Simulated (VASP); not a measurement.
## CdF2: 7 runs along one coordinate

System: CdF2 (3 atoms in the cell).
Method: Kohn-Sham DFT of a periodic cell, PBEsol, VASP PAW PBE potentials, recommended, no spin polarisation (VASP 6.6.1).

The 7 runs differ only in the geometry, by an even scaling of the cell at fixed fractional positions. The structure derives from an entry of the Crystallography Open Database.

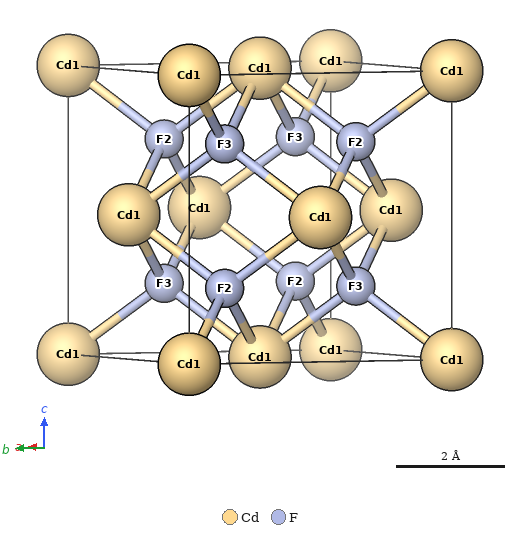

Figure 1. The structure of run 4 (ball-and-stick view of the cell 4 times as large as that of the calculation, set on its symmetry axes, seen at an oblique angle; atoms are numbered from 1 in the order of the input).

### INCAR of run 4
```
SYSTEM = CdF2
  ALGO = Normal
  EDIFF = 1E-7
  ENCUT = 520
  GGA = PS
  ISIF = 2
  ISMEAR = -1
  LASPH = .True.
  LCHARG = .True.
  LELF = .True.
  LREAL = .False.
  LVHAR = .True.
  LWAVE = .False.
  NBANDS = 20
  NELM = 100
  PREC = Accurate
  SIGMA = 0.05
```

### KPOINTS of run 4
```
k-points
0
Gamma
  9 9 9
  0 0 0
```

### POSCAR of run 4
```
CdF2
1.0
    0.0000000000      2.6940000000      2.6940000000
    2.6940000000      0.0000000000      2.6940000000
    2.6940000000      2.6940000000      0.0000000000
Cd F
1 2
Direct
    0.0000000000      0.0000000000      0.0000000000
    0.7500000000      0.7500000000      0.7500000000
    0.2500000000      0.2500000000      0.2500000000
```

Command:
```bash
cat potpaw_PBE.64/Cd/POTCAR potpaw_PBE.64/F/POTCAR > POTCAR
mpirun -np 1 vasp_std > vasp.out
```

Run 6 has the same physical settings and fractional positions; its lattice vectors (Å) are:
```
   0.000000    2.729451    2.729451
   2.729451    0.000000    2.729451
   2.729451    2.729451    0.000000
```

### Results, with one run withheld

```csv
run,volume per atom (Å³),"free energy per atom, from the lowest run given (meV)",pressure (GPa),gap on the mesh (eV)
1,12.253,22.86,8.60,3.14
2,12.513,10.78,5.59,3.07
3,12.774,3.30,2.91,3.00
4,13.035,0.00,0.53,2.93
5,13.295,0.31,−1.57,2.87
6,13.556,?,?,?
7,13.817,10.41,−5.13,2.74
```

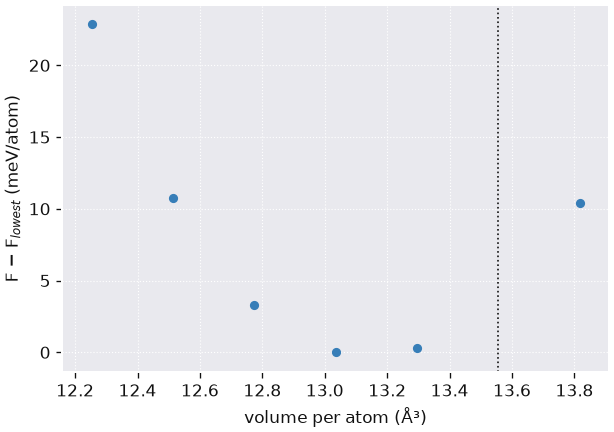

Figure 2. Free energy per atom of the runs given; the dotted line marks run 6.

What should run 6 give?

A cubic polynomial in V^(−2/3) (the Birch–Murnaghan form), fitted to the 6 runs given, misses them by at most 0.02 meV per atom. With x = V^(−2/3) − 0.18151 Å⁻², it reads F = 0.83735 + 1190.8 x + 3.1436e+05 x² + 8.6338e+05 x³ (meV per atom). At run 6 it gives 3.92 meV per atom, and the run itself gives 3.90. The slope of the fit gives a pressure −dF/dV of −3.13 GPa there, and the run prints −3.45 GPa. The two needn't agree exactly: the fit is approximate, and the printed stress carries an error of its own. The fit has its minimum at 13.138 Å³ per atom, where V d²F/dV² gives 108 GPa: the bulk modulus at this level, since symmetry fixes the shape and the positions. The gap on the mesh goes, without turning, from 3.14 eV in run 1 to 2.74 eV in run 7; run 6 has 2.80 eV. These are gaps of this functional on this mesh, which can miss the band edges; they aren't the measured gap.

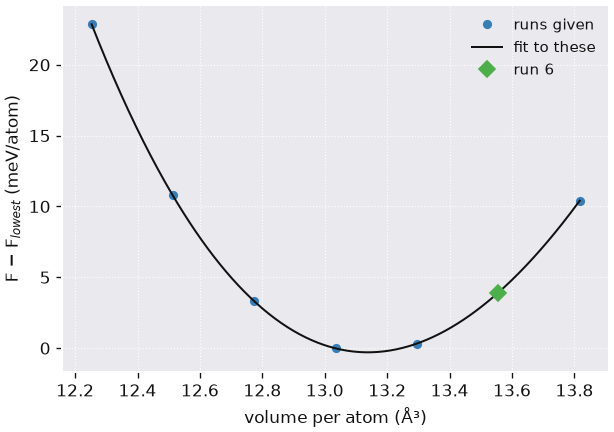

Figure 3. The fit and the withheld run.

### OSZICAR and lines of OUTCAR (run 6)
```
N       E                     dE             d eps       ncg     rms          rms(c)
DAV:   1     0.190877051156E+03    0.19088E+03   -0.15574E+04  1464   0.131E+03
DAV:   2    -0.469921279334E+01   -0.19558E+03   -0.18816E+03  1552   0.338E+02
DAV:   3    -0.130291937007E+02   -0.83300E+01   -0.83084E+01  1604   0.754E+01
DAV:   4    -0.130647466978E+02   -0.35553E-01   -0.35552E-01  1524   0.511E+00
DAV:   5    -0.130648768750E+02   -0.13018E-03   -0.13018E-03  1572   0.276E-01    0.896E+00
DAV:   6    -0.115737535818E+02    0.14911E+01   -0.33265E+00  1808   0.365E+01    0.680E+00
DAV:   7    -0.116052072951E+02   -0.31454E-01   -0.80263E-01  1464   0.777E+00    0.401E+00
DAV:   8    -0.115929986921E+02    0.12209E-01   -0.17850E-01  1452   0.377E+00    0.783E-01
DAV:   9    -0.115806320839E+02    0.12367E-01   -0.42022E-02  1680   0.239E+00    0.107E-01
DAV:  10    -0.115811531922E+02   -0.52111E-03   -0.35814E-03  1456   0.596E-01    0.112E-01
DAV:  11    -0.115812803927E+02   -0.12720E-03   -0.19284E-04  1532   0.140E-01    0.527E-02
DAV:  12    -0.115813013739E+02   -0.20981E-04   -0.11977E-04  1448   0.911E-02    0.195E-02
DAV:  13    -0.115813053371E+02   -0.39632E-05   -0.12330E-05  1512   0.324E-02    0.738E-03
DAV:  14    -0.115813053527E+02   -0.15667E-07   -0.52234E-07  1528   0.886E-03
   1 F= -.11581305E+02 E0= -.11581305E+02  d E =-.359909E-10
[... from OUTCAR:]
  free energy    TOTEN  =       -11.58130535 eV
  energy without entropy =      -11.58130535  energy(sigma->0) =      -11.58130535
 E-fermi :  -0.6269     XC(G=0): -10.4901     alpha+bet : -6.7905
  free  energy   TOTEN  =       -11.5813053527 eV
  energy  without entropy=      -11.5813053527  energy(sigma->0) =      -11.58130535
```

Wall time of the runs with 3 atoms in the input: PBEsol single point, 12 s; PBEsol equation of state (4 runs), 11 to 14 s each. They ran on one MPI rank of Intel Xeon 6975P-C (Granite Rapids). This isn't a like-for-like benchmark. The hosts were shared, so the times are rough.
